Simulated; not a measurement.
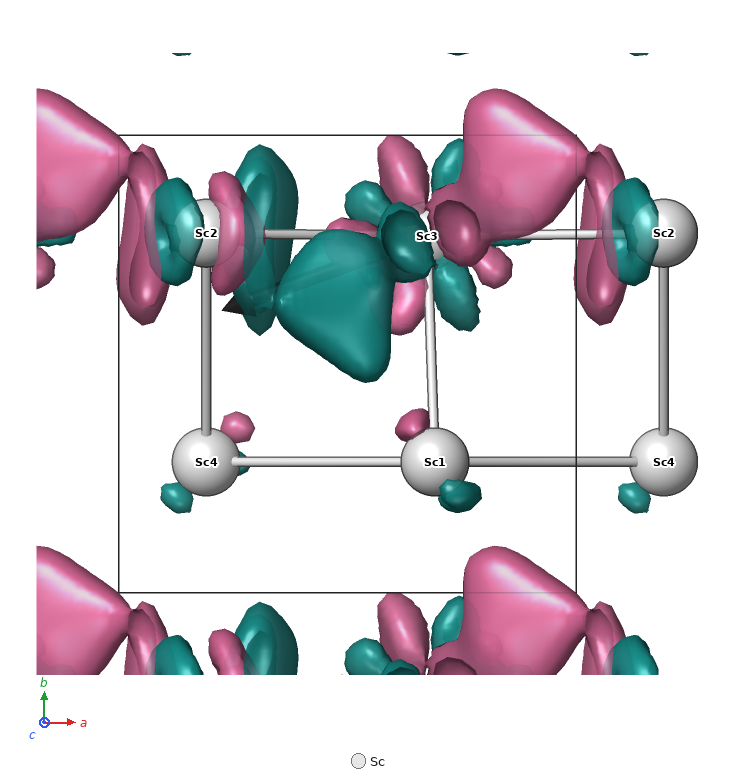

Figure 1: Sc. Sc3 was moved by 0.10 Å roughly along [−2 −1 0] in the axes of the cell drawn (arrow, not to scale). Change of the density less the rigid motion of the neutral atom's own density: teal surfaces at +0.003 and pink ones at −0.003 e/Å³, in the cell of the calculation (origin moved) seen along the c axis.

Space group P4/nmm. This isn't the usual form at ambient conditions. The cell comes from a database of computed structures, not from a measurement.

Theory: DFT PBE, scalar-relativistic, plane waves, PAW.

Core electrons are frozen (PAW), so the fields are smoothed inside the atomic spheres.

```yaml
crystal:
  lattice:
    - [5.42268, 0.00000, 0.00000]
    - [0.00000, 5.42268, 0.00000]
    - [0.00000, 0.00000, 3.43521]
  atoms:
    - { symbol: Sc, position: [0.50000, 0.50000, 0.00000] }
    - { symbol: Sc, position: [0.00000, 0.00000, 0.00000] }
    - { symbol: Sc, position: [0.48270, 0.99374, 0.53458] }
    - { symbol: Sc, position: [0.00000, 0.50000, 0.46734] }
```

> Describe the electronic response.

About 0.08 e is rearranged in the cell. Outside the cores the largest gain lies at the edge of the masked core of Sc, and the largest loss lies there too, on other sides.

> What restoring force does the calculation give for this move?

The force on it changes by 0.26 eV/Å along the move, against it: a stiffness of about 2.6 eV/Å² for this sublattice shift.

Run times: 110 s (moved atom) and 51 s (base cell), on 1 thread of Arm Neoverse N1 (shared host).
